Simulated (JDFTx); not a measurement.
**Band-structure run, with input and output: CsBr**

The run: band-structure run of CsBr (Pm-3m, 2 atoms in the cell). Method and program: Kohn-Sham DFT of a periodic cell, PBEsol, PseudoDojo-SR-PBEsol-0.4.1-standard, no spin polarisation (JDFTx 1.7.0 (patched build)).

The structure derives from a Materials Project entry.

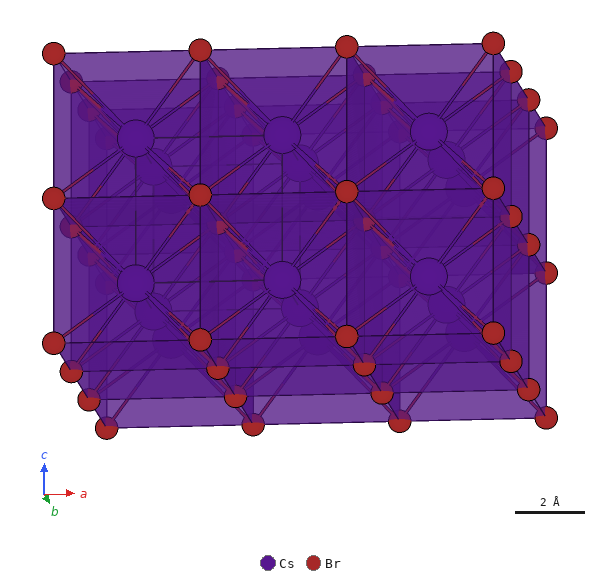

Fig. 1: The structure (polyhedral view of the cell of the calculation, repeated 2 × 2 × 1, seen at an oblique angle; polyhedra are completed across the faces of the cell). An atom can appear more than once, as a periodic image.

Input
```
lattice Cubic 8.1742413144
coords-type Lattice
ion Cs     0.0000000000     0.0000000000     0.0000000000 1
ion Br     0.5000000000     0.5000000000     0.5000000000 1

ion-species pseudo/Cs.upf
ion-species pseudo/Br.upf
elec-cutoff 25 200
elec-ex-corr gga-PBEsol
elec-smearing Fermi 0.0018374661
elec-n-bands 14
electronic-minimize nIterations 30 energyDiffThreshold 1e-06
davidson-band-ratio 1.3
forces-output-coords Cartesian
include path.kpoints
symmetries none
fix-electron-density run.$VAR

dump-name bands.$VAR
dump End Ecomponents EigStats BandEigs Kpoints Forces
```

File path.kpoints
```
kpoint +0.0000000000 +0.0000000000 +0.0000000000 0.020000000000
kpoint +0.0000000000 +0.0833333333 +0.0000000000 0.020000000000
kpoint +0.0000000000 +0.1666666667 +0.0000000000 0.020000000000
kpoint +0.0000000000 +0.2500000000 +0.0000000000 0.020000000000
kpoint +0.0000000000 +0.3333333333 +0.0000000000 0.020000000000
kpoint +0.0000000000 +0.4166666667 +0.0000000000 0.020000000000
kpoint +0.0000000000 +0.5000000000 +0.0000000000 0.020000000000
kpoint +0.0833333333 +0.5000000000 +0.0000000000 0.020000000000
kpoint +0.1666666667 +0.5000000000 +0.0000000000 0.020000000000
kpoint +0.2500000000 +0.5000000000 +0.0000000000 0.020000000000
kpoint +0.3333333333 +0.5000000000 +0.0000000000 0.020000000000
kpoint +0.4166666667 +0.5000000000 +0.0000000000 0.020000000000
kpoint +0.5000000000 +0.5000000000 +0.0000000000 0.020000000000
kpoint +0.4444444444 +0.4444444444 +0.0000000000 0.020000000000
kpoint +0.3888888889 +0.3888888889 +0.0000000000 0.020000000000
kpoint +0.3333333333 +0.3333333333 +0.0000000000 0.020000000000
kpoint +0.2777777778 +0.2777777778 +0.0000000000 0.020000000000
kpoint +0.2222222222 +0.2222222222 +0.0000000000 0.020000000000
kpoint +0.1666666667 +0.1666666667 +0.0000000000 0.020000000000
kpoint +0.1111111111 +0.1111111111 +0.0000000000 0.020000000000
kpoint +0.0555555556 +0.0555555556 +0.0000000000 0.020000000000
kpoint +0.0000000000 +0.0000000000 +0.0000000000 0.020000000000
kpoint +0.0454545455 +0.0454545455 +0.0454545455 0.020000000000
kpoint +0.0909090909 +0.0909090909 +0.0909090909 0.020000000000
kpoint +0.1363636364 +0.1363636364 +0.1363636364 0.020000000000
kpoint +0.1818181818 +0.1818181818 +0.1818181818 0.020000000000
kpoint +0.2272727273 +0.2272727273 +0.2272727273 0.020000000000
kpoint +0.2727272727 +0.2727272727 +0.2727272727 0.020000000000
kpoint +0.3181818182 +0.3181818182 +0.3181818182 0.020000000000
kpoint +0.3636363636 +0.3636363636 +0.3636363636 0.020000000000
kpoint +0.4090909091 +0.4090909091 +0.4090909091 0.020000000000
kpoint +0.4545454545 +0.4545454545 +0.4545454545 0.020000000000
kpoint +0.5000000000 +0.5000000000 +0.5000000000 0.020000000000
kpoint +0.4500000000 +0.5000000000 +0.4500000000 0.020000000000
kpoint +0.4000000000 +0.5000000000 +0.4000000000 0.020000000000
kpoint +0.3500000000 +0.5000000000 +0.3500000000 0.020000000000
kpoint +0.3000000000 +0.5000000000 +0.3000000000 0.020000000000
kpoint +0.2500000000 +0.5000000000 +0.2500000000 0.020000000000
kpoint +0.2000000000 +0.5000000000 +0.2000000000 0.020000000000
kpoint +0.1500000000 +0.5000000000 +0.1500000000 0.020000000000
kpoint +0.1000000000 +0.5000000000 +0.1000000000 0.020000000000
kpoint +0.0500000000 +0.5000000000 +0.0500000000 0.020000000000
kpoint +0.0000000000 +0.5000000000 +0.0000000000 0.020000000000
kpoint +0.5000000000 +0.5000000000 +0.0000000000 0.020000000000
kpoint +0.5000000000 +0.5000000000 +0.0833333333 0.020000000000
kpoint +0.5000000000 +0.5000000000 +0.1666666667 0.020000000000
kpoint +0.5000000000 +0.5000000000 +0.2500000000 0.020000000000
kpoint +0.5000000000 +0.5000000000 +0.3333333333 0.020000000000
kpoint +0.5000000000 +0.5000000000 +0.4166666667 0.020000000000
kpoint +0.5000000000 +0.5000000000 +0.5000000000 0.020000000000
```

Launch command:
```bash
jdftx -c 1 -i bands.in -o bands.out
```

Output
```
*************** JDFTx 1.7.0 (patched build) ***************

Input parsed successfully to the following command list (including defaults):
[... the input with its defaults ...]

---------- Initializing the Grid ----------
R =
[      8.17424            0            0  ]
[            0      8.17424            0  ]
[            0            0      8.17424  ]
unit cell volume = 546.188
G =
[   0.768657          0          0  ]
[          0   0.768657          0  ]
[          0          0   0.768657  ]
Minimum fftbox size, Smin = [  56  56  56  ]
Chosen fftbox size, S = [  56  56  56  ]

---------- Initializing tighter grid for wavefunction operations ----------
R =
[      8.17424            0            0  ]
[            0      8.17424            0  ]
[            0            0      8.17424  ]
unit cell volume = 546.188
G =
[   0.768657          0          0  ]
[          0   0.768657          0  ]
[          0          0   0.768657  ]
Minimum fftbox size, Smin = [  40  40  40  ]
Chosen fftbox size, S = [  40  40  40  ]

---------- Exchange Correlation functional ----------
Initalized PBEsol GGA exchange.
Initalized PBEsol GGA correlation.

---------- Setting up pseudopotentials ----------
Width of ionic core gaussian charges (only for fluid interactions / plotting) set to 0

Reading pseudopotential file 'pseudo/Cs.upf':
  'Cs' pseudopotential, 'PBESOL' functional
  Generated using ONCVPSP code by D. R. Hamann
  9 valence electrons, 3 orbitals, 8 projectors, 1001 radial grid points, with lMax = 3
    5S    l: 0   occupation:  2.0   eigenvalue: -0.984456
    5P    l: 1   occupation:  6.0   eigenvalue: -0.497784
    6S    l: 0   occupation:  1.0   eigenvalue: -0.076577
  WARNING: large normalization error in atomic orbital 2s (integral: 0.963582).
  Core radius for overlap checks: 2.04 bohrs.

Reading pseudopotential file 'pseudo/Br.upf':
  'Br' pseudopotential, 'PBESOL' functional
  Generated using ONCVPSP code by D. R. Hamann
  7 valence electrons, 2 orbitals, 6 projectors, 1001 radial grid points, with lMax = 2
    4S    l: 0   occupation:  2.0   eigenvalue: -0.739906
    4P    l: 1   occupation:  5.0   eigenvalue: -0.288675
  Core radius for overlap checks: 1.88 bohrs.

Initialized 2 species with 2 total atoms.

Folded 50 k-points by 1x1x1 to 50 k-points.

---------- Setting up k-points, bands, fillings ----------
No reducable k-points.
Computing the number of bands and number of electrons
Calculating initial fillings.
nElectrons:  16.000000   nBands: 14   nStates: 50

----- Setting up reduced wavefunction bases (one per k-point) -----
average nbasis = 3254.840 , ideal nbasis = 3260.967

---------- Setting up ewald sum ----------
Optimum gaussian width for ewald sums = 2.905266 bohr.
Real space sum over 1331 unit cells with max indices [  5  5  5  ]
Reciprocal space sum over 2197 terms with max indices [  6  6  6  ]

---------- Allocating electronic variables ----------
Reading n from file 'run.n' ... done
Initializing wave functions:  linear combination of atomic orbitals
Note: number of bands (14) exceeds available atomic orbitals (9)

----------- Band structure minimization -------------
Minimization will be done independently for each quantum number.

---- Minimization of quantum number:     0  [ +0.0000000 +0.0000000 +0.0000000 ]  0.040000000 ----
BandDavidson: Iter:   0  Eband: +0.100652652880097
BandDavidson: Iter:   1  Eband: +0.062785247880404  dEband: -3.786740e-02
BandDavidson: Iter:   2  Eband: +0.051438121369314  dEband: -1.134713e-02
BandDavidson: Iter:   3  Eband: +0.047922632278609  dEband: -3.515489e-03
[... 1052 lines of inner loops ...]
BandDavidson: Iter:  14  Eband: +0.050835688344726  dEband: -1.158612e-06
BandDavidson: Iter:  15  Eband: +0.050834781489854  dEband: -9.068549e-07
BandDavidson: Converged (dEband<1.000000e-06)
	FillingsUpdate:  mu: +0.208447272  nElectrons: 16.000000

Dumping 'bands.eigStats' ...
	eMin: -0.624848 at state 21 ( [ +0.000000 +0.000000 +0.000000 ] spin 0 )
	HOMO: +0.102418 at state 43 ( [ +0.500000 +0.500000 +0.000000 ] spin 0 )
	mu  : +0.208447
	LUMO: +0.257987 at state 0 ( [ +0.000000 +0.000000 +0.000000 ] spin 0 )
	eMax: +0.493915 at state 12 ( [ +0.500000 +0.500000 +0.000000 ] spin 0 )
	HOMO-LUMO gap: +0.155568
	Optical gap  : +0.155823 at state 21 ( [ +0.000000 +0.000000 +0.000000 ] spin 0 )
Done!
```

Results in brief

- outcome: converged
- space group (tolerance 0.01 Å): Pm-3m (221)
- electrons treated: 16
- gap on the band path: 4.23 eV
- hardware: 1 thread of Arm Neoverse V1, 24 GiB of memory available, shared host
- wall time: 44 s
- peak memory: 0.09 GiB

Notes

Notes on the run: WARNING: large normalization error in atomic orbital 2s (integral: 0.963582).
